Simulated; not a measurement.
A series of calculations on PbO

**1. A change**

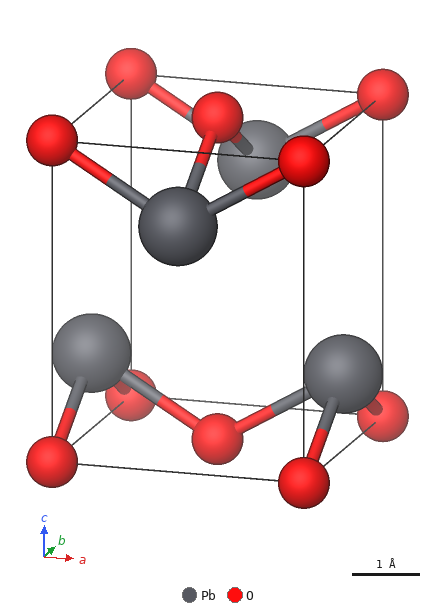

The starting point is a symmetric starting cell of PbO. Style: ball-and-stick. Shown: the cell of the calculation, slightly off an axis.

Theory: DFT PBEsol, scalar-relativistic, plane waves, PAW. (plane-wave cutoff 420 eV; k-point mesh 8 × 8 × 6; occupations gaussian; smearing width 0.02 eV; no spin polarisation)

The variant: The cell is strained by +5.8 % along c and −0.2 % across it (volume +5.4 %) and the Pb atoms are displaced by 0.09 Å relative to the cell. No relaxation follows. The starting cell wasn't computed here and needn't be at equilibrium, so pressure and forces aren't due to the change alone.

**What does the calculation give for the changed structure?**

The pressure is 2.0 GPa (not all of it need come from the change, since the unchanged cell can be under pressure at this level too). The largest forces, 0.61 eV/Å, act on 2 Pb atoms of the calculation's cell. The forces point straight back along the displacements (cosine −1.00). Among the bonded contacts that change: O–Pb 2.311 → 2.298 Å. The space group stays P4/nmm (No. 129).

Drawn alike, the variant:

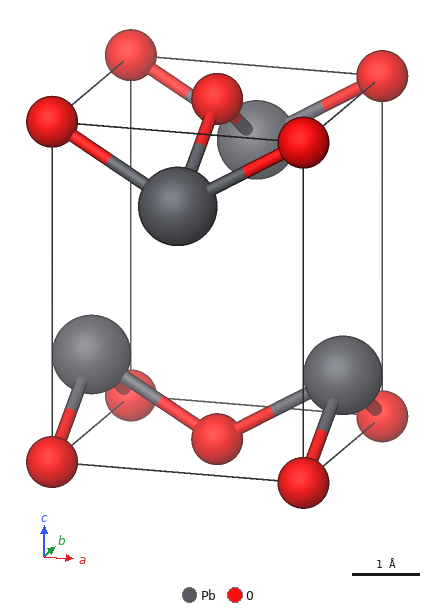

**2. A change**

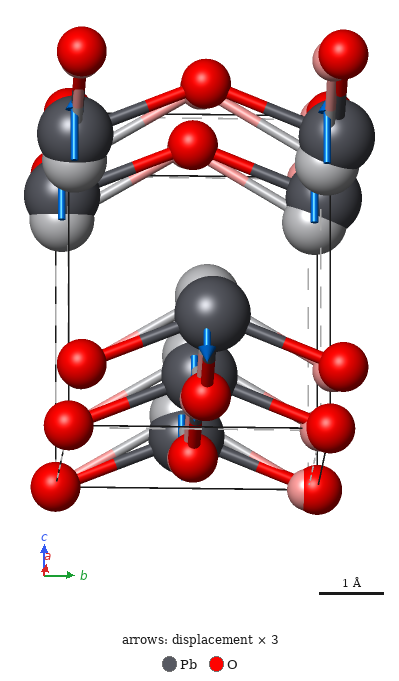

A symmetric starting cell of PbO, drawn pale, and a changed version of it, drawn solid. The blue arrows show how the atoms are displaced (without the part that the change of the cell carries along), magnified 3 times. Besides, the cell is strained by +0.6 % along c and +3.6 % across it (volume +7.8 %). The picture is a ball-and-stick view of the cell of the calculation, repeated 2 × 1 × 1 with one cell outlined, seen from a free direction.

The calculation used DFT PBEsol, scalar-relativistic, plane waves, PAW. Set-up: plane-wave cutoff 420 eV; k-point mesh 8 × 8 × 6; occupations gaussian; smearing width 0.02 eV; no spin polarisation.

**Describe the displacements and the computed response.**

The Pb atoms are displaced by 0.36 Å relative to the cell. No relaxation follows. The starting cell wasn't computed here and needn't be at equilibrium, so pressure and forces aren't due to the change alone. Some distances before and after: O–Pb 2.311 → 2.220 Å. The space group stays P4/nmm (No. 129). The pressure is 15.1 GPa (not all of it need come from the change, since the unchanged cell can be under pressure at this level too). The principal stresses (compression positive) are 10.9 GPa along c and 17.2 GPa across it. The largest forces, 4 eV/Å, act on 2 Pb atoms of the calculation's cell. The forces point straight back along the displacements (cosine −1.00).

**3. Distortion**

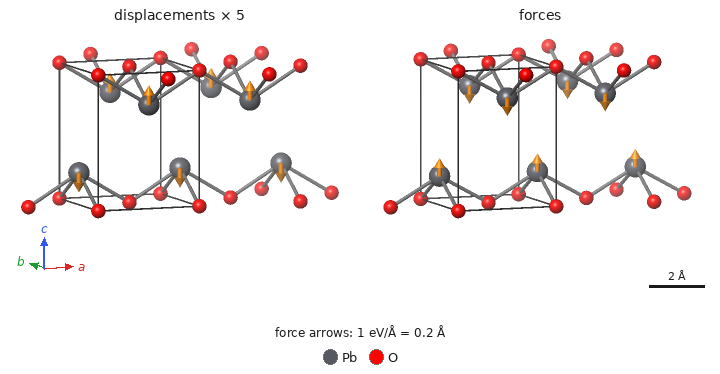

Left: a symmetric starting cell of PbO, with orange arrows for the displacements applied to it (without the part that the change of the cell carries along). Right: the displaced structure with the computed forces. Besides, the cell is strained by +2.9 % along c and −3.1 % across it (volume −3.5 %). The picture is a ball-and-stick view of the cell of the calculation, repeated 2 × 1 × 1 with one cell outlined, seen slightly off an axis.

All numbers below come from an electronic-structure code, DFT PBEsol, scalar-relativistic, plane waves, PAW. Settings: plane-wave cutoff 420 eV; k-point mesh 8 × 8 × 6; occupations gaussian; smearing width 0.02 eV; no spin polarisation.

Q: Where do the forces point?

A: The Pb atoms are displaced by 0.15 Å relative to the cell. No relaxation follows. The starting cell wasn't computed here and needn't be at equilibrium, so pressure and forces aren't due to the change alone. The pressure is 15.9 GPa (not all of it need come from the change, since the unchanged cell can be under pressure at this level too). The principal stresses (compression positive) are 14.2 GPa along c and 16.7 GPa across it. The largest forces, 3.3 eV/Å, act on 2 Pb atoms of the calculation's cell. The forces point straight back along the displacements (cosine −1.00). Among the bonded contacts that change: O–Pb 2.311 → 2.202 Å. The space group stays P4/nmm (No. 129).

Timing: 3 timed runs behind this (PBEsol single point; inputs of 4 atoms) took 17 to 18 s of wall time each, on one thread (processor not recorded). Launch command: `dft run input.yaml --threads 1 --pin off --max-ram 1331MiB --backend cpu --events-out ev --progress --plain --runs-dir out`. The program was a development build.
